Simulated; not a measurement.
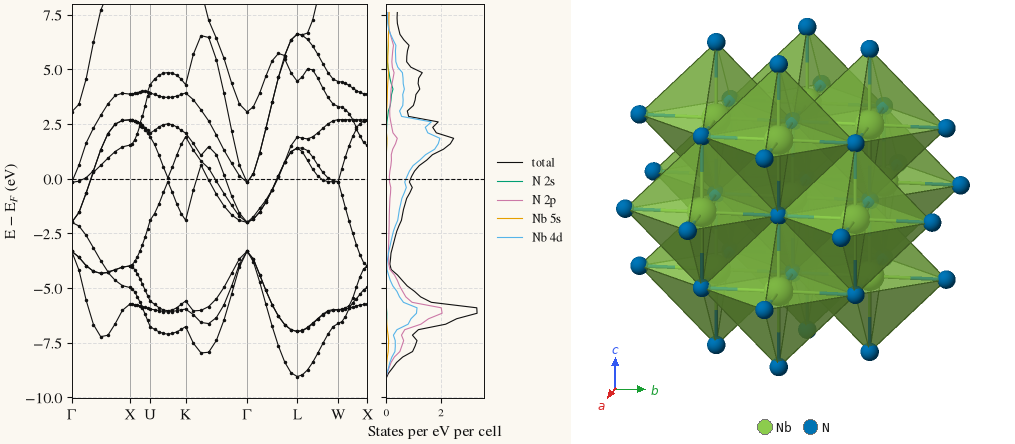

Band structure and density of states, beside the structure. Energies are counted from the Fermi level. The path runs straight from each named point to the next. The partial curves are projected on Löwdin-orthogonalised atomic shells.

System: NbN, space group Fm-3m, 2 atoms in the cell, a database entry, rescaled.

```cif
data_structure
_symmetry_space_group_name_H-M 'Fm-3m'
_symmetry_Int_Tables_number 225
_cell_length_a 4.4173
_cell_length_b 4.4173
_cell_length_c 4.4173
_cell_angle_alpha 90.000
_cell_angle_beta 90.000
_cell_angle_gamma 90.000
_cell_volume 86.19
loop_
_atom_site_label
_atom_site_type_symbol
_atom_site_symmetry_multiplicity
_atom_site_Wyckoff_symbol
_atom_site_fract_x
_atom_site_fract_y
_atom_site_fract_z
_atom_site_occupancy
Nb1 Nb 4 b 0.50000 0.00000 0.00000 1
N1 N 4 a 0.00000 0.00000 0.00000 1
```

Computed with an electronic-structure code: DFT with PBE, PAW plane waves, no spin polarisation, 13×13×13 k mesh.

Question: Is there a gap at the Fermi level?

Answer: A metal: 5 bands cross the Fermi level along this path.

Question: Where is the centre of the Nb 4d band?

Answer: Over the range shown, the centre of the Nb 4d weight lies 0.0 eV below the Fermi level, and about 35 % of the shell is filled.

Question: Which states dominate at the Fermi level?

Answer: By projected weight, the states within 0.3 eV of the Fermi level are Nb 4d (85 %) and N 2p (15 %).

Time and hardware: the run behind this (2 atoms in its input) took 13 s of wall time on one thread (processor not recorded). Command: `dft run input.yaml --threads 1 --pin off --max-ram 2560MiB --backend cpu --events-out ev --progress --plain --runs-dir out`. The program was a development build.
